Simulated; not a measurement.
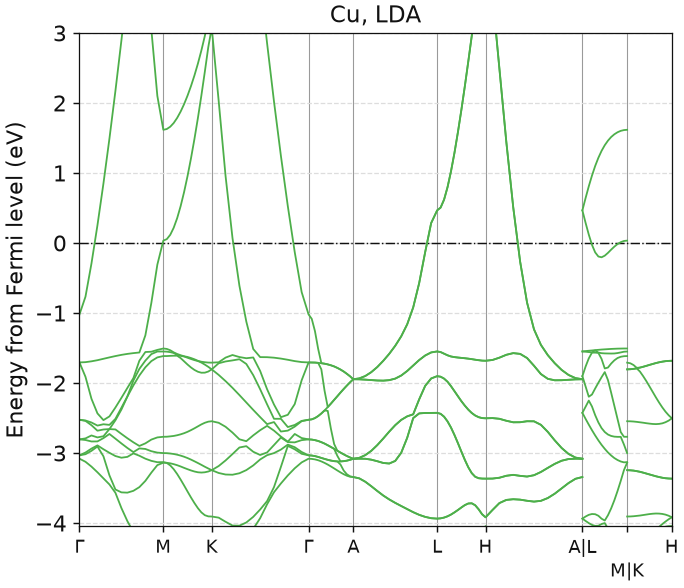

Describe the figure.

Band structure of hcp Cu, space group P6_3/mmc (No. 194), 2 atoms in the cell (a = 2.534 Å, c = 4.113 Å (hexagonal axes)). Method: LDA, built-in PAW, no spin polarisation, no spin-orbit coupling, 12×12×7 k mesh, 420 eV cutoff, Fermi-Dirac smearing of 0.05 eV. Energies are counted from the Fermi level.

A metal: 2 bands cross the Fermi level along this path. At L the nearest levels lie 1.55 eV below and 0.47 eV above the Fermi level.

The PAW data sets were made with another functional. The cell is at −8 GPa in this functional. This isn't the form of Cu at room conditions, which is fcc.

Run time: the LDA band structure behind this (2 atoms in its input) needed 2.6 s of wall time on 2 threads of Arm Neoverse V1, with a peak memory of 0.32 GiB. The host was shared with other jobs. The program was a development build.
